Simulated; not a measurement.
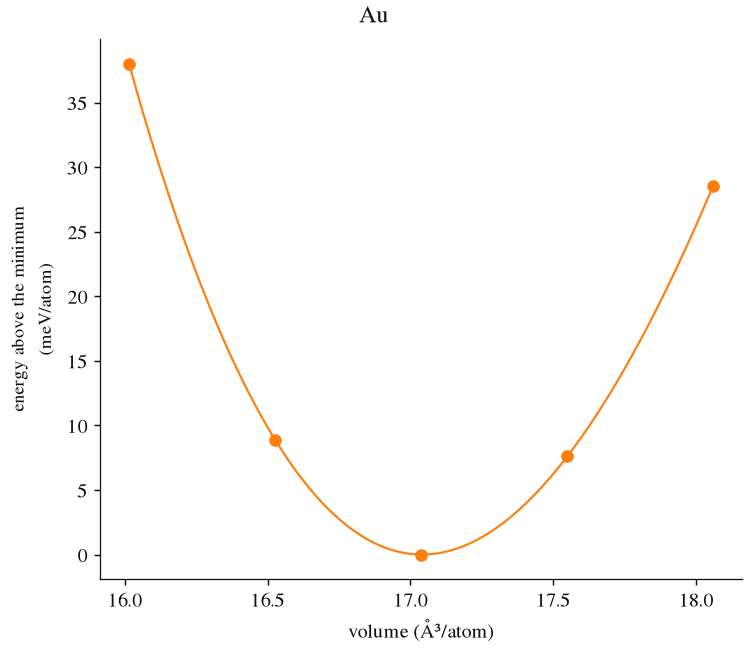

The plot gives the computed energy above the minimum against volume for Au, space group Cmcm (No. 63).

Starting cell:
```yaml
crystal:
  lattice:
    - [1.41002, -2.51700, 0.00000]
    - [1.41002, 2.51700, 0.00000]
    - [0.00000, 0.00000, 4.80068]
  atoms:
    - { symbol: Au, position: [0.66386, 0.33614, 0.25000] }
    - { symbol: Au, position: [0.33614, 0.66386, 0.75000] }
```

Method: third-order Birch-Murnaghan fit to density functional energies at scaled volumes of the given relaxed cell, shape and atoms relaxed at each volume (as far as symmetry leaves them free); energies count from the fitted minimum; plane waves with PAW datasets, Γ-centred k mesh. Level: PBEsol, no spin polarisation.

wave cutoff 420 eV; k mesh 16×16×10; occupations Gaussian; smearing width 0.1 eV.

Give the values behind the plot as a table.

| volume (Å³/atom) | energy above the minimum (meV/atom) |
| --- | --- |
| 16.015 | 38.0 |
| 16.527 | 8.9 |
| 17.038 | 0.0 |
| 17.549 | 7.6 |
| 18.060 | 28.5 |

Wall-clock times with 2 atoms in the input, where recorded: PBEsol cell relaxation, 60 s on one thread of AMD EPYC 7R13 (Zen 3); PBEsol fixed-volume relaxation (4 runs), 1.7 to 1.9 min each on one thread of Intel Xeon at 2.5 GHz (Skylake/Cascade Lake). This isn't a like-for-like benchmark. The hosts were shared, and the program was a development build.
